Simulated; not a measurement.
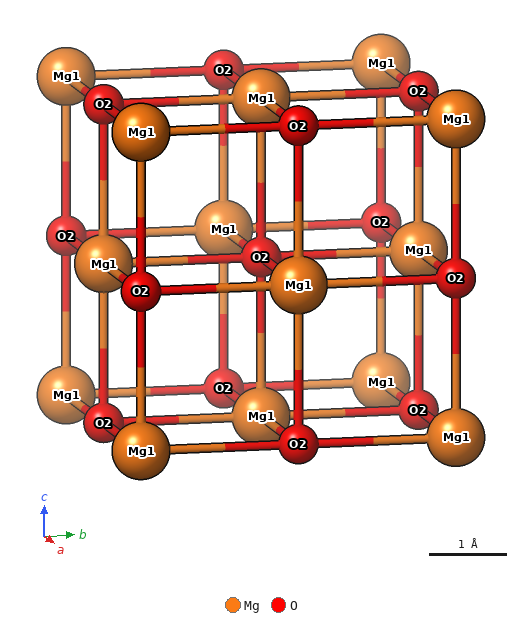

Fig. 1: The input geometry (ball-and-stick view of the cell 4 times as large as that of the calculation, set on its symmetry axes, seen slightly off an axis; atoms are numbered from 1 in the order of the input). Near neighbours in the crystal (not all of them lie inside the picture): Mg has 6 O at 2.10 Å; O has 6 Mg at 2.10 Å.

# Run report: MgO, Wannier-function calculation

System: MgO (Fm-3m, 2 atoms in the cell).
Method: maximally localised Wannier functions of r2SCAN bands, plane waves, PAW, no spin polarisation.

The structure derives from an entry of the Crystallography Open Database. The geometry comes from this level: r2SCAN. It belongs to a series of runs on one base structure; here: anion p. Figures and captions count atoms from 1; the log counts them from 0 in places.

The program's output:
```
scf.n_extra_bands = 6 over 8 filled bands (N_el = 16.0): the run solves 14 bands
Engine: dft, aarch64-unknown-linux-gnu
Pseudopotentials: kind: paw
Pseudopotential: Mg, paw, valence charge 10, recommended cutoff 500 eV (meta_gga), Mg.paw
Pseudopotential: O, paw, valence charge 6, recommended cutoff 500 eV (meta_gga), O.paw
Functional definition: r2SCAN
  parameter k0 = 0.174
  parameter k1 = 0.065
  parameter a1 = 4.9479
  exchange = r2scan_x(k0 = k0, k1 = k1, a1 = a1)
  correlation = r2scan_c
Crystal: 2 atoms, lattice volume = 18.579 Å³
Basis set: ecut = 500 eV, 459 PW (Γ), exchange–correlation on 96×96×96 points (64 copies of the dense FFT grid, shifted against one another)
Bands: 14, of which v1, the nominal top of the filled ones, is band 8 counted from 1 (7 counted from 0)
Symmetry: 48 space group operations
Space group: Fm-3m (ITA 225), of the structure as read, at distance tolerance 2.6e-5 Å
k-points: 29 of 512
Non-local potential: Mg, projectors of the file, l = 0: 3, l = 1: 2, l = 2: 1
Non-local potential: O, projectors of the file, l = 0: 2, l = 1: 2, l = 2: 1
PAW form: soft (Blöchl's): semilocal exchange-correlation on the pseudo side does not see the compensation charge
PAW frozen core: Mg, regenerated for the run's functional (the file was generated under x = pbe(κ = 0.804, μ = 0.2195149727645171), c = pbe(β = 0.06672455060314922))
PAW frozen core: O, regenerated for the run's functional (the file was generated under x = pbe(κ = 0.804, μ = 0.2195149727645171), c = pbe(β = 0.06672455060314922))
PAW one-centre angular grid: Mg, 302 points (default); XC on 224 Gauss nodes
PAW one-centre angular grid: O, 302 points (default); XC on 160 Gauss nodes
Initial density: superposition of atomic densities (neutral atoms: chi_scale 0, normalization atom), corrected by the library's trained network
Initial wavefunctions: pseudopotential atomic-orbital guess
Functional: x = r2scan, c = r2scan; τ floored in thin density (d = 2e-4 eV/Å³)
SCF iter   1: F=—  HF=-2498.250859 eV  |F-HF|=—  |Δ(HF+E_count)|=         —  Δρ=9.83e-3  dr2=1.04e-2  dr2_τ=7.15e-2  ethr=1.77e-3  ⟨swp⟩=4.8  Hψ=2008  notcnv=0  defer=109
preconditioner: auto → none  [insulator: Δε(μ)=5.604 eV  Ē_g=22.884 eV  n_scr=8 (ndim 8)  ℏωp=24.4 eV  f_vac=0.000  ε∞_Penn≈2.1]
SCF iter   2: F=—  HF=-2498.334940 eV  |F-HF|=—  |Δ(HF+E_count)|=   8.41e-2  Δρ=4.72e-3  dr2=1.63e-3  dr2_τ=2.34e-4  ethr=6.47e-5  ⟨swp⟩=2.9  Hψ=949  notcnv=0  defer=114
SCF iter   3: F=—  HF=-2498.334992 eV  |F-HF|=—  |Δ(HF+E_count)|=   5.19e-5  Δρ=9.57e-4  dr2=8.64e-5  dr2_τ=1.45e-5  ethr=1.02e-5  ⟨swp⟩=2.9  Hψ=526  notcnv=0  defer=114
SCF iter   4: F=—  HF=-2498.334987 eV  |F-HF|=—  |Δ(HF+E_count)|=   5.38e-6  Δρ=2.25e-4  dr2=6.05e-6  dr2_τ=9.31e-7  ethr=5.40e-7  ⟨swp⟩=2.0  Hψ=478  notcnv=0  defer=86
iter 5 did not close the SCF: its close was put off for the readings that it lacked (scf_convergence_deferred on its scf_iter line)
SCF iter   5: F=-2498.334985 eV  HF=-2498.334985 eV  |F-HF|=7.24e-8  |Δ(HF+E_count)|=   1.66e-6  Δρ=2.89e-5  dr2=7.93e-8  dr2_τ=1.93e-8  ethr=3.78e-8  ⟨swp⟩=2.0  Hψ=459  notcnv=0  defer=89
SCF iter   6: F=-2498.334985 eV  HF=-2498.334985 eV  |F-HF|=9.04e-10  |Δ(HF+E_count)|=   9.81e-8  Δρ=8.65e-6  dr2=2.70e-9  dr2_τ=1.07e-9  ethr=4.96e-10  ⟨swp⟩=5.7  Hψ=1793  notcnv=0
SCF 1 converged in 6 iterations: F = -2498.334985 eV  dr2 = 2.70e-9
  greatest PAW one-centre occupation: 1.000 electrons in one spin orbital (limit 2), on the Mg atom at site 0 (counted from 0), in its partial waves of l = 0
NSCF: frozen V_eff on 62 k-points
NSCF: frozen V_eff on 32 k-points
the Wannier pass solved 32 of the 512 points of its mesh, and has the states at the others by symmetry: states obtained by the crystal's operations at points that were solved too leave a residual of 2.48e-13 eV (read by the count's bands and the next), within 5.56e-6 eV
SCF converged after 6 iterations
Free energy (F): -2498.334985 eV
Harris-Foulkes:  -2498.334985 eV  (|F-HF|=9.04e-10)
Internal energy: -2498.334985 eV  (E = F + TS)
E sigma→0 (E₀):  -2498.334985 eV
Fermi energy:    7.786041 eV
--- Per-component energies (eV) ---
  E_band       = -311.230629
  E_kinetic    = 256.748387
  E_local      = -1601.533105  (includes V_loc(G=0)·N_el)
  E_nonlocal   = 142.538504
  E_hartree    = 554.982356
  E_xc         = -103.293946
  E_vxc        = -149.070904  (∫ρ·V_xc dr)
  E_paw        = -455.984013  (= ΣΔE_a)
  E_vpaw       = -79.515452  (= ΣTr[D̂ρ^β])
  E_aug_tail   = 0.001032  (compensation charges beyond the density's cutoff)
  E_vtau       = 9.637003  (kinetic-family band-sum trace: ∫τ·v_τ [+ j·A + Jᵃ·Aᵃ] dr)
  E_ewald      = -1291.736051
  E_core_change = -0.058149  (= ΣΔE_core)
  E_smearing   = -0.000000  (= −TS)
  E_closure    = 0.000000  (closes the sum)
  Σ components = -2498.334985   (vs F -2498.334985, Δ=0.00e0)
--- Band table (eV; the first three rows and the last of 29) ---
  k-point 0: bands = ["-67.1171", "-32.1958", "-32.1958", "-32.1958", "-10.4451", "7.7860", "7.7860", "7.7860", "13.4709", "24.6428", "24.6428", "24.6428", "28.7923", "30.5174"]
  k-point 1: bands = ["-67.1159", "-32.2088", "-32.1970", "-32.1970", "-10.2772", "6.8605", "7.6791", "7.6791", "14.3690", "22.9784", "25.0257", "25.0257", "29.6211", "29.6211"]
  k-point 2: bands = ["-67.1130", "-32.2399", "-32.1999", "-32.1999", "-9.8441", "5.1460", "7.4322", "7.4322", "15.8454", "21.4632", "25.5983", "25.5983", "29.2391", "29.2391"]
  k-point 28: bands = ["-67.1061", "-32.2463", "-32.2463", "-32.2268", "-8.8685", "4.8237", "4.8237", "6.0048", "20.5286", "20.5286", "21.2598", "24.5559", "31.1810", "31.1810"]
Wannier search: line search 1 of at most 3000: gauge-dependent spread (as the search counts it) 0.0154802 Å², largest recent change 6.2e-6 Å² and fall left 9.3e-11 Å² against conv_tol 1.0e-8 Å², 0 stops escaped
```

File rho_z.tsv:
```
# z_ang	rho[e/angstrom^3]
# format = dft-planar-average/11
# lattice	0.000000000	2.102168026	2.102168026
# lattice	2.102168026	0.000000000	2.102168026
# lattice	2.102168026	2.102168026	0.000000000
# sites	2
# site	12	0.000000000	0.000000000	0.000000000
# site	8	2.102168026	2.102168026	2.102168026
0.000000	1.763946e0
0.123871	1.641511e0
0.247743	1.326277e0
0.371614	9.447164e-1
0.495486	6.273378e-1
0.619357	4.467687e-1
0.743229	4.057459e-1
0.867100	4.672445e-1
0.990972	5.871622e-1
1.114843	7.269539e-1
1.238714	8.533871e-1
1.362586	9.398112e-1
1.486457	9.702464e-1
1.610329	9.398112e-1
1.734200	8.533871e-1
1.858072	7.269539e-1
1.981943	5.871622e-1
2.105814	4.672445e-1
2.229686	4.057459e-1
2.353557	4.467687e-1
2.477429	6.273378e-1
2.601300	9.447164e-1
2.725172	1.326277e0
2.849043	1.641511e0
```

File v_z.tsv:
```
# z_ang	v_es[eV]	v_tot[eV]
# format = dft-planar-average/11
# xc	r2scan
# density_cutoff_ev	2000
# datasets	Mg=:simpson_from_first_knot:soft:shift=0	O=:simpson_from_first_knot:soft:shift=0
# lattice	0.000000000	2.102168026	2.102168026
# lattice	2.102168026	0.000000000	2.102168026
# lattice	2.102168026	2.102168026	0.000000000
# sites	2
# site	12	0.000000000	0.000000000	0.000000000
# site	8	2.102168026	2.102168026	2.102168026
0.000000	-2.590113e0	-1.208069e1
0.123871	-2.160731e0	-1.179057e1
0.247743	-9.346891e-1	-1.081163e1
0.371614	8.588970e-1	-9.178225e0
0.495486	2.949048e0	-7.237085e0
0.619357	4.799955e0	-5.636799e0
0.743229	5.728187e0	-5.069343e0
0.867100	5.791596e0	-5.514279e0
0.990972	5.414151e0	-6.533146e0
1.114843	4.848506e0	-7.683779e0
1.238714	4.268643e0	-8.628617e0
1.362586	3.851245e0	-9.214264e0
1.486457	3.702386e0	-9.411476e0
1.610329	3.851245e0	-9.214264e0
1.734200	4.268643e0	-8.628617e0
1.858072	4.848506e0	-7.683779e0
1.981943	5.414151e0	-6.533146e0
2.105814	5.791596e0	-5.514279e0
2.229686	5.728187e0	-5.069343e0
2.353557	4.799955e0	-5.636799e0
2.477429	2.949048e0	-7.237085e0
2.601300	8.588970e-1	-9.178225e0
2.725172	-9.346891e-1	-1.081163e1
2.849043	-2.160731e0	-1.179057e1
```

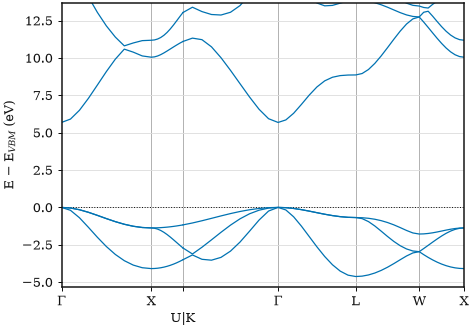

Fig. 2: Band structure along Γ–X–U|K–Γ–L–W–X, with energies from the valence-band top. There is a gap of 5.68 eV on this path, direct, at Γ.

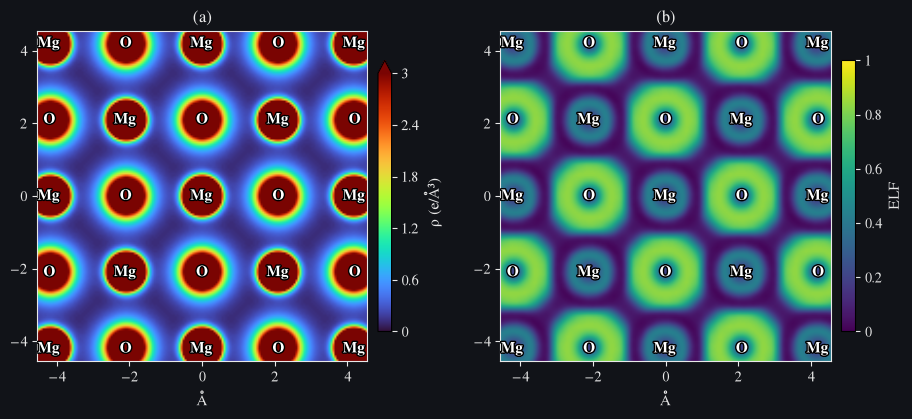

Fig. 3: (a) valence pseudo-density; (b) electron localisation function on the (001) plane of the conventional cell. The section cuts through Mg and O sites. Mg–O (2.10 Å): the density is about 0.34 e/Å³ at the midpoint; the ELF is about 0.35 at the midpoint (two separate closed shells). Away from the nuclei the density in this plane falls to 0.11 e/Å³ at its lowest. The plotted fields are those of the smooth pseudo-waves, so they aren't physical inside the PAW spheres.

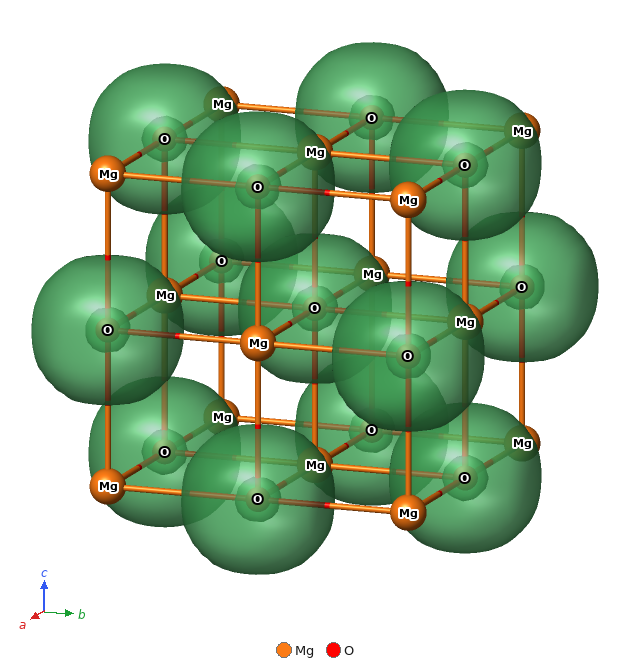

Fig. 4: Isosurface of the ELF at 0.6 (green), seen slightly off an axis. Only the valence region is drawn (cores and ρ < 0.01 e/Å³ removed). Sticks mark near contacts. The outline is the cell set on symmetry axes. Values along some short contacts: Mg–O (2.10 Å): the ELF is about 0.35 at the midpoint (a largely ionic contact).

The run was set up as follows.

The input:
```yaml
crystal:
  lattice:
    - [0.0, 2.1021680256, 2.1021680256]
    - [2.1021680256, 0.0, 2.1021680256]
    - [2.1021680256, 2.1021680256, 0.0]
  atoms:
    - { symbol: Mg, position: [0.0, 0.0, 0.0] }
    - { symbol: O, position: [0.5, 0.5, 0.5] }
kpoints:
  mp_grid: { grid: [8, 8, 8] }
  band_path:
    path:
      - [[0.0, 0.0, 0.0], [0.5, -2.004896356624e-34, 0.5], [0.625, 0.25, 0.625]]
      - [[0.375, 0.375, 0.75], [0.0, 0.0, 0.0], [0.5, 0.5, 0.5], [0.5, 0.25, 0.75], [0.5, -2.004896356624e-34, 0.5]]
    npoints: 10
hamiltonian:
  xc: r2scan
scf:
  occupations: { method: fixed }
  n_extra_bands: 6
output:
  forces: false
  stress: false
  eigenvalues: true
  wannier:
    kmesh: [8, 8, 8]
    projections: [{ species: O, l: p, shell: 2 }]
    minimise: true
    write_hr: true
    conv_tol: 1.0e-08
    max_iter: 3000
  write_density: true
  write_potential: true
  elf: true
  volumetric_format: npy
```

File wannier.win:
```
! dft wannier90 interface
! projections by site (counted from 0) and shell: 1 2P
! states of the run's bands (counted from 1): 6-8
! their least projectability: 0.9083
num_bands = 3
num_wann  = 3
num_iter  = 2000
conv_tol = 1e-8
conv_window = 5
guiding_centres = true
write_hr = true

begin unit_cell_cart
Ang
                      0.0             2.1021680256             2.1021680256
             2.1021680256                      0.0             2.1021680256
             2.1021680256             2.1021680256                      0.0
end unit_cell_cart

begin atoms_frac
Mg                       0.0                      0.0                      0.0
O                        0.5                      0.5                      0.5
end atoms_frac

mp_grid = 8 8 8
```

Launch command:
```bash
dft run input.yaml --threads 4 --pin off --max-ram 3686MiB --backend cpu --events-out ev --progress --plain --runs-dir out
```

Results in brief:

```json
{"quantity": "outcome", "value": "converged"}
{"quantity": "space group (tolerance 0.01 Å)", "value": "Fm-3m (225)"}
{"quantity": "electrons treated", "value": "16"}
{"quantity": "free energy", "value": "−2498.3350 eV"}
{"quantity": "total spread of the Wannier functions", "value": "2.618 Å²"}
{"quantity": "Fermi energy", "value": "7.786 eV"}
{"quantity": "gap on the k-point mesh", "value": "5.68 eV"}
{"quantity": "hardware", "value": "4 threads of Arm Neoverse N1, 98 GiB of memory available, shared host"}
{"quantity": "wall time", "value": "2.5 s (CPU time 6.5 s)"}
{"quantity": "peak memory", "value": "0.32 GiB"}
```
